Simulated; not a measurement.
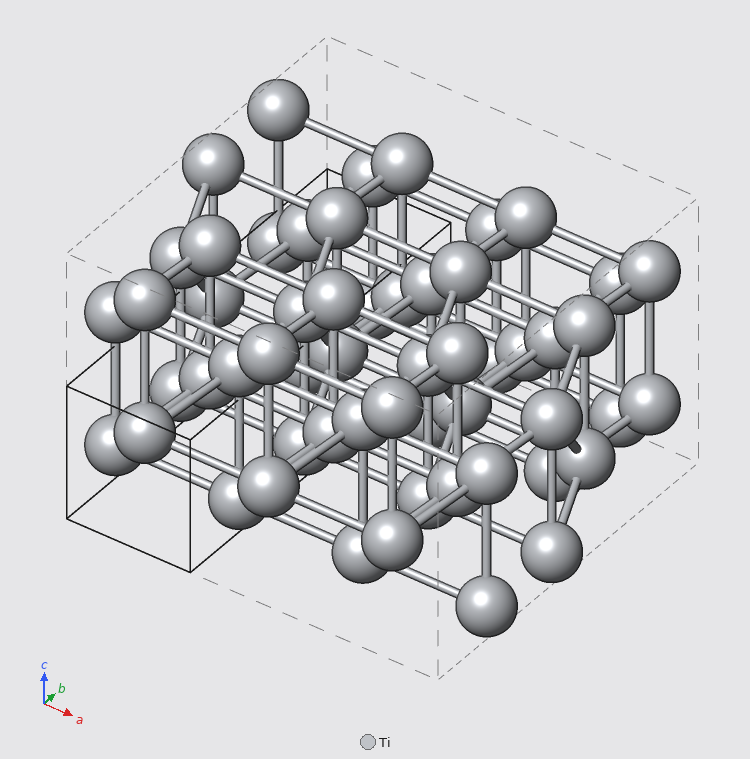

The crystal in a ball-and-stick representation, seen slightly off an axis. One conventional unit cell is drawn solid; the view covers 3×1×2 cells.

State composition, symmetry and coordination.

The element is titanium. It belongs to space group C2/c (No. 15) and has a base-centred monoclinic lattice. The cell holds eight atoms. Every Ti atom has eight Ti as neighbours. Some metal-metal contacts may not be counted. The bonds build a three-dimensional framework.

The structure comes from a measured structure from the Crystallography Open Database. The cell was then strained or its atoms displaced on purpose. The program was used for an electronic-structure calculation on it.

The PBEsol single point behind this (4 atoms in its input) took 86 s of wall time on 2 threads of Arm Neoverse V1, with a peak memory of 2.2 GiB. The host was shared, and the program was a development build.
